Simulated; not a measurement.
# WN$_{2}$: geometry relaxation (part 1 of 2)

The run: geometry relaxation of WN$_{2}$ (R-3m, 3 atoms in the cell). Method and program: DFT PBE, scalar-relativistic, plane waves, PAW, no spin polarisation.

The structure derives from an entry of the Crystallography Open Database.

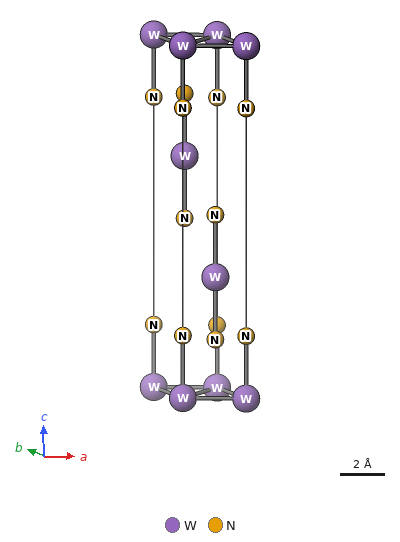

Fig. 1: The structure as given in the input (ball-and-stick view of the cell 3 times as large as that of the calculation, set on its symmetry axes, seen slightly off an axis). An atom can appear more than once, as a periodic image.

Input
```yaml
crystal:
  lattice:
    - [1.4449992782, 0.8342707223, 5.4666700679]
    - [-1.4449992782, 0.8342707223, 5.4666700679]
    - [0.0, -1.6685414444, 5.4666700679]
  atoms:
    - { symbol: W, position: [0.0, 0.0, 0.0] }
    - { symbol: "N", position: [0.177, 0.177, 0.177] }
    - { symbol: "N", position: [0.823, 0.823, 0.823] }
basis:
  ecutwfc: 420
kpoints:
  mp_grid: { grid: [9, 9, 9] }
hamiltonian:
  xc: pbe
scf:
  occupations: { method: gaussian, width: 0.1 }
output:
  forces: true
  stress: true
  eigenvalues: true
relax:
  adjacent_minimum: "off"
  f_tol: 0.05
  max_steps: 80
  cell: { stress_tol: 0.5 }
```

Launch command:
```bash
dft run input.yaml --threads 4 --pin off --max-ram 9216MiB --backend cpu --events-out ev --progress --plain --runs-dir out
```

Log
```
basis.fft_grid_basis auto: the FFT boxes are laid along the combinations [[1, 0, -1], [0, 1, -1], [0, 0, 1]] of the cell's own vectors, 2.890, 2.890 and 5.716 Å long. The dense box has 20×20×40 points. Along the cell's own vectors, as sized, it would have 40×40×40, 4.00 times as many. Of the 12 symmetry operations that the crystal satisfies within crystal.symmetry.tolerance (time reversal apart; of a slab, those that keep its plane) the dense box along the cell's own vectors carries 12, and the one as laid loses 8 of those. basis.fft_grid_basis: typed keeps the cell's own vectors: state it where this run's energies or levels are differenced outside the engine with another run's, or held beside a run that keeps those vectors.
Engine: dft, aarch64-unknown-linux-gnu
Pseudopotentials: kind: paw
Pseudopotential: W, paw, valence charge 14, recommended cutoff 420 eV (normal), W.paw
Pseudopotential: N, paw, valence charge 5, recommended cutoff 420 eV (normal), N.paw
Functional definition: PBE
  parameter kappa = 0.804
  parameter beta = 0.06672455060314922
  exchange = pbe_x(kappa = kappa, mu = beta*pi^2/3)
  correlation = pbe_c(beta = beta)
Crystal: 3 atoms, lattice volume = 39.541 Å³
Basis set: ecut = 420 eV, 781 PW (Γ), FFT grids on a1−a3, a2−a3, a3, exchange–correlation on 40×40×80 points (8 copies of the dense FFT grid, shifted against one another)
Bands: 16, of which v1, the nominal top of the filled ones, is band 12 counted from 1 (11 counted from 0)
Symmetry: 12 space group operations
Space group: R-3m (ITA 166), of the structure as read, at distance tolerance 3.4e-5 Å
k-points: 85 of 729
Non-local potential: W, projectors of the file, l = 0: 3, l = 1: 2, l = 2: 2, l = 3: 1
Non-local potential: N, projectors of the file, l = 0: 2, l = 1: 2, l = 2: 1
PAW form: soft (Blöchl's): semilocal exchange-correlation on the pseudo side does not see the compensation charge
PAW one-centre angular grid: W, 590 points (default); XC on 64 Gauss nodes
PAW one-centre angular grid: N, 110 points (default); XC on 64 Gauss nodes
Initial density: superposition of atomic densities (neutral atoms: chi_scale 0, normalization atom), corrected by the library's trained network
Initial wavefunctions: pseudopotential atomic-orbital guess
Functional: x = pbe(κ = 0.804, μ = 0.2195149727645171), c = pbe(β = 0.06672455060314922)
SCF iter   1: F=—  HF=-11144.389271 eV  |F-HF|=—  |Δ(HF+E_count)|=         —  Δρ=1.57e-2  dr2=2.15e-1  ethr=1.77e-3  ⟨swp⟩=5.1  Hψ=5873  notcnv=0
preconditioner: auto → none  [metal: Δε(μ)=0.014 eV  Ē_g=8.111 eV  σ=0.100 eV  W_gap=0.08  n_scr=4 (ndim 8)  ℏωp=23.6 eV  f_vac=0.000  D(μ)=1.48/eV (n_scr^D=10)  sad-step TF]
SCF iter   2: F=—  HF=-11144.382663 eV  |F-HF|=—  |Δ(HF+E_count)|=   6.61e-3  Δρ=1.13e-2  dr2=1.57e-1  ethr=8.96e-4  ⟨swp⟩=1.0  Hψ=2040  notcnv=0
SCF iter   3: F=—  HF=-11144.368422 eV  |F-HF|=—  |Δ(HF+E_count)|=   1.42e-2  Δρ=3.32e-3  dr2=3.37e-3  ethr=6.56e-4  ⟨swp⟩=1.1  Hψ=1410  notcnv=0
SCF iter   4: F=—  HF=-11144.368341 eV  |F-HF|=—  |Δ(HF+E_count)|=   8.11e-5  Δρ=7.38e-4  dr2=3.17e-4  ethr=1.40e-5  ⟨swp⟩=1.0  Hψ=1893  notcnv=0
SCF iter   5: F=—  HF=-11144.368342 eV  |F-HF|=—  |Δ(HF+E_count)|=   1.22e-6  Δρ=2.23e-4  dr2=1.43e-5  ethr=1.32e-6  ⟨swp⟩=1.0  Hψ=1362  notcnv=0
SCF iter   6: F=—  HF=-11144.368347 eV  |F-HF|=—  |Δ(HF+E_count)|=   5.24e-6  Δρ=5.48e-5  dr2=5.24e-7  ethr=5.98e-8  ⟨swp⟩=2.2  Hψ=2285  notcnv=0
SCF iter   7: F=-11144.368348 eV  HF=-11144.368348 eV  |F-HF|=2.85e-9  |Δ(HF+E_count)|=   1.41e-7  Δρ=8.43e-6  dr2=1.33e-8  ethr=4.17e-10  ⟨swp⟩=5.2  Hψ=5666  notcnv=0
SCF 1 converged in 7 iterations: F = -11144.368348 eV  dr2 = 1.33e-8
  greatest PAW one-centre occupation: 0.999 electrons in one spin orbital (limit 2), on the W atom at site 0 (counted from 0), in its partial waves of l = 0
relax step   1: F+E_penalty+E_count = -11144.36834753 eV  Δ(F+E_penalty+E_count) = +0.000e0 eV  max|allowed force component| = 3.823e-1 eV/Å  Δτ_max = 0.0000 Å  P = -18.902 GPa  Ω = 39.541 Å³  (7 SCF iters, dr2 threshold 1.00e-7 eV, accepted)
Crystal: 3 atoms, lattice volume = 35.348 Å³
Basis set: ecut = 420 eV, 689 PW (Γ), FFT grids on a1−a3, a2−a3, a3, exchange–correlation on 40×40×80 points (8 copies of the dense FFT grid, shifted against one another)
Initial density: handed on by an earlier stage of this run
Initial wavefunctions: those handed on with the density
SCF iter   1: F=—  HF=-11145.023776 eV  |F-HF|=—  |Δ(HF+E_count)|=         —  Δρ=3.73e-2  dr2=1.87e0  ethr=3.10e-3  ⟨swp⟩=6.7  Hψ=7427  notcnv=0
preconditioner: auto → none  [metal: Δε(μ)=0.004 eV  Ē_g=8.600 eV  σ=0.100 eV  W_gap=0.02  n_scr=4 (ndim 8)  ℏωp=25.0 eV  f_vac=0.000  D(μ)=1.85/eV (n_scr^D=22)]
SCF iter   2: F=—  HF=-11144.841866 eV  |F-HF|=—  |Δ(HF+E_count)|=   1.82e-1  Δρ=1.15e-2  dr2=9.80e-2  ethr=3.10e-3  ⟨swp⟩=1.6  Hψ=2110  notcnv=0
SCF iter   3: F=—  HF=-11144.833144 eV  |F-HF|=—  |Δ(HF+E_count)|=   8.72e-3  Δρ=4.08e-3  dr2=4.38e-3  ethr=4.08e-4  ⟨swp⟩=1.6  Hψ=1446  notcnv=0
SCF iter   4: F=—  HF=-11144.833106 eV  |F-HF|=—  |Δ(HF+E_count)|=   3.85e-5  Δρ=2.00e-3  dr2=3.66e-3  ethr=1.82e-5  ⟨swp⟩=1.9  Hψ=1547  notcnv=0
SCF iter   5: F=—  HF=-11144.832825 eV  |F-HF|=—  |Δ(HF+E_count)|=   2.81e-4  Δρ=8.49e-4  dr2=6.57e-4  ethr=1.53e-5  ⟨swp⟩=1.0  Hψ=1368  notcnv=0
SCF iter   6: F=—  HF=-11144.832777 eV  |F-HF|=—  |Δ(HF+E_count)|=   4.87e-5  Δρ=2.62e-4  dr2=6.92e-5  ethr=2.74e-6  ⟨swp⟩=1.0  Hψ=1376  notcnv=0
SCF iter   7: F=—  HF=-11144.832766 eV  |F-HF|=—  |Δ(HF+E_count)|=   1.07e-5  Δρ=3.25e-5  dr2=1.12e-6  ethr=2.88e-7  ⟨swp⟩=1.0  Hψ=1400  notcnv=0
SCF iter   8: F=-11144.832766 eV  HF=-11144.832766 eV  |F-HF|=1.57e-9  |Δ(HF+E_count)|=   4.11e-9  Δρ=3.24e-6  dr2=3.67e-9  ethr=1.25e-9  ⟨swp⟩=5.3  Hψ=5725  notcnv=0
SCF 2 converged in 8 iterations: F = -11144.832766 eV  dr2 = 3.67e-9
[... from here on the iterations of each SCF are left out, up to the last one ...]
relax step   2: F+E_penalty+E_count = -11144.83276594 eV  Δ(F+E_penalty+E_count) = -4.644e-1 eV  max|allowed force component| = 1.259e0 eV/Å  Δτ_max = 0.0550 Å  P = -7.278 GPa  Ω = 35.348 Å³  energy of the carried Pulay correction = +1.310e-2 eV  (8 SCF iters, dr2 threshold 3.00e-7 eV, accepted)
Crystal: 3 atoms, lattice volume = 30.456 Å³
Basis set: ecut = 420 eV, 611 PW (Γ), FFT grids on a1−a3, a2−a3, a3, exchange–correlation on 40×40×80 points (8 copies of the dense FFT grid, shifted against one another)
preconditioner: auto → none  [metal: Δε(μ)=0.026 eV  Ē_g=9.400 eV  σ=0.100 eV  W_gap=0.15  n_scr=4 (ndim 8)  ℏωp=26.9 eV  f_vac=0.000  D(μ)=2.80/eV (n_scr^D=36)]
SCF 3 converged in 6 iterations: F = -11145.222819 eV  dr2 = 1.04e-8
relax step   3: F+E_penalty+E_count = -11145.22281861 eV  Δ(F+E_penalty+E_count) = -3.901e-1 eV  max|allowed force component| = 1.953e0 eV/Å  Δτ_max = 0.1647 Å  P = +15.699 GPa  Ω = 30.456 Å³  energy of the carried Pulay correction = +3.037e-2 eV  (6 SCF iters, dr2 threshold 3.00e-7 eV, accepted)
Crystal: 3 atoms, lattice volume = 28.328 Å³
Basis set: ecut = 420 eV, 587 PW (Γ), FFT grids on a1−a3, a2−a3, a3, exchange–correlation on 40×40×80 points (8 copies of the dense FFT grid, shifted against one another)
preconditioner: auto → none  [metal: Δε(μ)=0.020 eV  Ē_g=9.510 eV  σ=0.100 eV  W_gap=0.11  n_scr=4 (ndim 8)  ℏωp=27.9 eV  f_vac=0.000  D(μ)=2.56/eV (n_scr^D=30)]
SCF 4 converged in 6 iterations: F = -11145.717184 eV  dr2 = 1.87e-8
relax step   4: F+E_penalty+E_count = -11145.71718408 eV  Δ(F+E_penalty+E_count) = -4.944e-1 eV  max|allowed force component| = 2.557e0 eV/Å  Δτ_max = 0.1700 Å  P = +18.922 GPa  Ω = 28.328 Å³  energy of the carried Pulay correction = +3.866e-2 eV  (6 SCF iters, dr2 threshold 3.00e-7 eV, accepted)
Crystal: 3 atoms, lattice volume = 27.357 Å³
Basis set: ecut = 420 eV, 549 PW (Γ), FFT grids on a1−a3, a2−a3, a3, exchange–correlation on 40×40×80 points (8 copies of the dense FFT grid, shifted against one another)
preconditioner: auto → none  [metal: Δε(μ)=0.003 eV  Ē_g=9.757 eV  σ=0.100 eV  W_gap=0.02  n_scr=2 (ndim 8)  ℏωp=28.4 eV  f_vac=0.000  D(μ)=2.09/eV (n_scr^D=28)]
SCF 5 converged in 6 iterations: F = -11146.848692 eV  dr2 = 7.06e-8
relax step   5: F+E_penalty+E_count = -11146.84869174 eV  Δ(F+E_penalty+E_count) = -1.132e0 eV  max|allowed force component| = 3.300e0 eV/Å  Δτ_max = 0.1454 Å  P = +23.097 GPa  Ω = 27.357 Å³  energy of the carried Pulay correction = +4.262e-2 eV  (6 SCF iters, dr2 threshold 3.00e-7 eV, accepted)
Crystal: 3 atoms, lattice volume = 27.849 Å³
preconditioner: auto → none  [metal: Δε(μ)=0.034 eV  Ē_g=10.014 eV  σ=0.100 eV  W_gap=0.19  n_scr=2 (ndim 8)  ℏωp=28.1 eV  f_vac=0.000  D(μ)=1.66/eV (n_scr^D=16)]
SCF 6 converged in 7 iterations: F = -11148.643783 eV  dr2 = 4.13e-8
relax step   6: F+E_penalty+E_count = -11148.64378319 eV  Δ(F+E_penalty+E_count) = -1.795e0 eV  max|allowed force component| = 4.407e0 eV/Å  Δτ_max = 0.1558 Å  P = +22.176 GPa  Ω = 27.849 Å³  energy of the carried Pulay correction = +4.060e-2 eV  (7 SCF iters, dr2 threshold 3.00e-7 eV, accepted)
Crystal: 3 atoms, lattice volume = 26.890 Å³
Basis set: ecut = 420 eV, 541 PW (Γ), FFT grids on a1−a3, a2−a3, a3, exchange–correlation on 40×40×80 points (8 copies of the dense FFT grid, shifted against one another)
preconditioner: auto → none  [metal: Δε(μ)=0.028 eV  Ē_g=10.710 eV  σ=0.100 eV  W_gap=0.16  n_scr=8 (ndim 8)  ℏωp=28.6 eV  f_vac=0.000  D(μ)=0.78/eV (n_scr^D=2)]
SCF 7 converged in 6 iterations: F = -11150.030333 eV  dr2 = 9.40e-8
relax step   7: F+E_penalty+E_count = -11150.03033311 eV  Δ(F+E_penalty+E_count) = -1.387e0 eV  max|allowed force component| = 3.381e0 eV/Å  Δτ_max = 0.1650 Å  P = +51.264 GPa  Ω = 26.890 Å³  energy of the carried Pulay correction = +4.457e-2 eV  (6 SCF iters, dr2 threshold 3.00e-7 eV, accepted)
Crystal: 3 atoms, lattice volume = 29.487 Å³
Basis set: ecut = 420 eV, 565 PW (Γ), FFT grids on a1−a3, a2−a3, a3, exchange–correlation on 40×40×80 points (8 copies of the dense FFT grid, shifted against one another)
preconditioner: auto → LDOS  [insulator: Δε(μ)=0.103 eV  Ē_g=10.236 eV  σ=0.100 eV  W_gap=0.53  n_scr=8 (ndim 8)  ℏωp=27.4 eV  f_vac=0.014  D(μ)=0.49/eV (n_scr^D=2)  ε∞_Penn≈8.1  β→1.0]
preconditioner: auto → none  [metal: Δε(μ)=0.031 eV  Ē_g=9.818 eV  σ=0.100 eV  W_gap=0.17  n_scr=8 (ndim 8)  ℏωp=27.4 eV  f_vac=0.005  D(μ)=1.35/eV (n_scr^D=14)  β→0.5]
SCF 8 converged in 7 iterations: F = -11151.411614 eV  dr2 = 9.82e-8
relax step   8: F+E_penalty+E_count = -11151.41161448 eV  Δ(F+E_penalty+E_count) = -1.381e0 eV  max|allowed force component| = 2.284e0 eV/Å  Δτ_max = 0.1481 Å  P = +23.126 GPa  Ω = 29.487 Å³  energy of the carried Pulay correction = +3.408e-2 eV  (7 SCF iters, dr2 threshold 3.00e-7 eV, accepted)
Crystal: 3 atoms, lattice volume = 32.467 Å³
Basis set: ecut = 420 eV, 627 PW (Γ), FFT grids on a1−a3, a2−a3, a3, exchange–correlation on 40×40×80 points (8 copies of the dense FFT grid, shifted against one another)
preconditioner: auto → LDOS  [metal: Δε(μ)=0.032 eV  Ē_g=9.902 eV  σ=0.100 eV  W_gap=0.18  n_scr=8 (ndim 8)  ℏωp=26.1 eV  f_vac=0.028  D(μ)=0.79/eV (n_scr^D=2)  β→1.0]
SCF 9 converged in 6 iterations: F = -11152.057596 eV  dr2 = 4.83e-8
relax step   9: F+E_penalty+E_count = -11152.05759605 eV  Δ(F+E_penalty+E_count) = -6.460e-1 eV  max|allowed force component| = 1.138e0 eV/Å  Δτ_max = 0.1603 Å  P = +10.058 GPa  Ω = 32.467 Å³  energy of the carried Pulay correction = +2.299e-2 eV  (6 SCF iters, dr2 threshold 3.00e-7 eV, accepted)
Crystal: 3 atoms, lattice volume = 35.654 Å³
Basis set: ecut = 420 eV, 663 PW (Γ), FFT grids on a1−a3, a2−a3, a3, exchange–correlation on 40×40×80 points (8 copies of the dense FFT grid, shifted against one another)
preconditioner: auto → LDOS  [metal: Δε(μ)=0.003 eV  Ē_g=9.737 eV  σ=0.100 eV  W_gap=0.02  n_scr=8 (ndim 8)  ℏωp=24.9 eV  f_vac=0.053  D(μ)=0.55/eV (n_scr^D=2)  β→1.0]
preconditioner: auto → none  [insulator: Δε(μ)=0.145 eV  Ē_g=9.795 eV  σ=0.100 eV  W_gap=0.69  n_scr=8 (ndim 8)  ℏωp=24.9 eV  f_vac=0.038  D(μ)=0.18/eV (n_scr^D=0)  ε∞_Penn≈7.4  β→0.5]
SCF 10 converged in 7 iterations: F = -11152.328915 eV  dr2 = 1.37e-8
relax step  10: F+E_penalty+E_count = -11152.32891525 eV  Δ(F+E_penalty+E_count) = -2.713e-1 eV  max|allowed force component| = 2.520e-1 eV/Å  Δτ_max = 0.1438 Å  P = +3.273 GPa  Ω = 35.654 Å³  energy of the carried Pulay correction = +1.209e-2 eV  (7 SCF iters, dr2 threshold 3.00e-7 eV, accepted)
Crystal: 3 atoms, lattice volume = 37.894 Å³
Basis set: ecut = 420 eV, 707 PW (Γ), FFT grids on a1−a3, a2−a3, a3, exchange–correlation on 40×40×80 points (8 copies of the dense FFT grid, shifted against one another)
preconditioner: auto → LDOS  [metal: Δε(μ)=0.004 eV  Ē_g=9.674 eV  σ=0.100 eV  W_gap=0.02  n_scr=8 (ndim 8)  ℏωp=24.1 eV  f_vac=0.091  D(μ)=0.53/eV (n_scr^D=2)  β→1.0]
preconditioner: auto → none  [insulator: Δε(μ)=0.317 eV  Ē_g=9.797 eV  σ=0.100 eV  W_gap=0.97  n_scr=8 (ndim 8)  ℏωp=24.1 eV  f_vac=0.072  D(μ)=0.02/eV (n_scr^D=0)  ε∞_Penn≈7.1  β→0.5]
SCF 11 converged in 7 iterations: F = -11152.391432 eV  dr2 = 1.59e-8
relax step  11: F+E_penalty+E_count = -11152.39143164 eV  Δ(F+E_penalty+E_count) = -6.252e-2 eV  max|allowed force component| = 6.101e-2 eV/Å  Δτ_max = 0.0758 Å  P = +1.621 GPa  Ω = 37.894 Å³  energy of the carried Pulay correction = +4.976e-3 eV  (7 SCF iters, dr2 threshold 3.00e-7 eV, accepted)
Crystal: 3 atoms, lattice volume = 40.115 Å³
Basis set: ecut = 420 eV, 779 PW (Γ), FFT grids on a1−a3, a2−a3, a3, exchange–correlation on 40×40×80 points (8 copies of the dense FFT grid, shifted against one another)
preconditioner: auto → LDOS  [metal: Δε(μ)=0.043 eV  Ē_g=9.620 eV  σ=0.100 eV  W_gap=0.23  n_scr=10 (ndim 8)  ℏωp=23.5 eV  f_vac=0.156  D(μ)=0.44/eV (n_scr^D=2)  β→1.0]
preconditioner: auto → none  [insulator: Δε(μ)=0.437 eV  Ē_g=9.763 eV  σ=0.100 eV  W_gap=1.00  n_scr=10 (ndim 8)  ℏωp=23.5 eV  f_vac=0.147  D(μ)=0.00/eV (n_scr^D=0)  ε∞_Penn≈6.8  β→0.5]
SCF 12 converged in 7 iterations: F = -11152.413460 eV  dr2 = 2.45e-7
relax step  12: F+E_penalty+E_count = -11152.41345998 eV  Δ(F+E_penalty+E_count) = -2.203e-2 eV  max|allowed force component| = 1.029e-1 eV/Å  Δτ_max = 0.0599 Å  P = -0.127 GPa  Ω = 40.115 Å³  energy of the carried Pulay correction = -1.684e-3 eV  (7 SCF iters, dr2 threshold 3.00e-7 eV, accepted)
Crystal: 3 atoms, lattice volume = 41.760 Å³
Basis set: ecut = 420 eV, 803 PW (Γ), FFT grids on a1−a3, a2−a3, a3, exchange–correlation on 40×40×80 points (8 copies of the dense FFT grid, shifted against one another)
preconditioner: auto → none  [insulator: Δε(μ)=0.180 eV  Ē_g=9.708 eV  σ=0.100 eV  W_gap=0.79  n_scr=10 (ndim 8)  ℏωp=23.0 eV  f_vac=0.191  D(μ)=0.18/eV (n_scr^D=0)  ε∞_Penn≈6.6]
SCF 13 converged in 6 iterations: F = -11152.415713 eV  dr2 = 4.54e-8
relax step  13: F+E_penalty+E_count = -11152.41571339 eV  Δ(F+E_penalty+E_count) = -2.253e-3 eV  max|allowed force component| = 2.517e-1 eV/Å  Δτ_max = 0.0596 Å  P = +1.886 GPa  Ω = 41.760 Å³  energy of the carried Pulay correction = -6.383e-3 eV  (6 SCF iters, dr2 threshold 3.00e-7 eV, accepted)
Crystal: 3 atoms, lattice volume = 42.924 Å³
Basis set: ecut = 420 eV, 811 PW (Γ), FFT grids on a1−a3, a2−a3, a3, exchange–correlation on 40×40×80 points (8 copies of the dense FFT grid, shifted against one another)
preconditioner: auto → none  [insulator: Δε(μ)=0.205 eV  Ē_g=9.623 eV  σ=0.100 eV  W_gap=0.85  n_scr=10 (ndim 8)  ℏωp=22.7 eV  f_vac=0.205  D(μ)=0.15/eV (n_scr^D=0)  ε∞_Penn≈6.6]
SCF 14 converged in 6 iterations: F = -11152.416797 eV  dr2 = 7.09e-8
relax step  14: F+E_penalty+E_count = -11152.41679663 eV  Δ(F+E_penalty+E_count) = -1.083e-3 eV  max|allowed force component| = 1.995e-2 eV/Å  Δτ_max = 0.0156 Å  P = -0.621 GPa  Ω = 42.924 Å³  energy of the carried Pulay correction = -9.595e-3 eV  (6 SCF iters, dr2 threshold 3.00e-7 eV, accepted)
Crystal: 3 atoms, lattice volume = 42.938 Å³
Basis set: ecut = 420 eV, 799 PW (Γ), FFT grids on a1−a3, a2−a3, a3, exchange–correlation on 40×40×80 points (8 copies of the dense FFT grid, shifted against one another)
preconditioner: auto → none  [insulator: Δε(μ)=0.289 eV  Ē_g=9.675 eV  σ=0.100 eV  W_gap=0.96  n_scr=10 (ndim 8)  ℏωp=22.7 eV  f_vac=0.204  D(μ)=0.05/eV (n_scr^D=0)  ε∞_Penn≈6.5]
the search or the solves at the SCF's close seem to have found levels that the self-consistency loop had missed (the run counts 1). By its estimate they hold under 1e-12 electrons; where the run keeps them, the occupations were computed again with them
SCF 15 converged in 5 iterations: F = -11152.417140 eV  dr2 = 7.10e-9
relax step  15: F+E_penalty+E_count = -11152.41714045 eV  Δ(F+E_penalty+E_count) = -3.438e-4 eV  max|allowed force component| = 3.378e-3 eV/Å  Δτ_max = 0.0021 Å  P = +0.056 GPa  Ω = 42.938 Å³  energy of the carried Pulay correction = -9.633e-3 eV  (5 SCF iters, dr2 threshold 3.00e-7 eV, accepted)
Basis set: ecut = 420 eV, 799 PW (Γ), FFT grids on a1−a3, a2−a3, a3, exchange–correlation on 48×48×80 points (8 copies of the dense FFT grid, shifted against one another)
Initial wavefunctions: pseudopotential atomic-orbital guess (no wavefunctions were taken with the density)
preconditioner: auto → none  [insulator: Δε(μ)=0.297 eV  Ē_g=9.677 eV  σ=0.100 eV  W_gap=0.96  n_scr=10 (ndim 8)  ℏωp=22.7 eV  f_vac=0.204  D(μ)=0.04/eV (n_scr^D=0)  ε∞_Penn≈6.5]
SCF 16 converged in 6 iterations: F = -11152.433093 eV  dr2 = 6.40e-10
```

A run of the PBE cell relaxation behind this (3 atoms in its input) needed 19 s on 4 threads of Arm Neoverse V1, with a peak memory of 0.38 GiB. The host was shared, so the time is rough. The program was a development build.
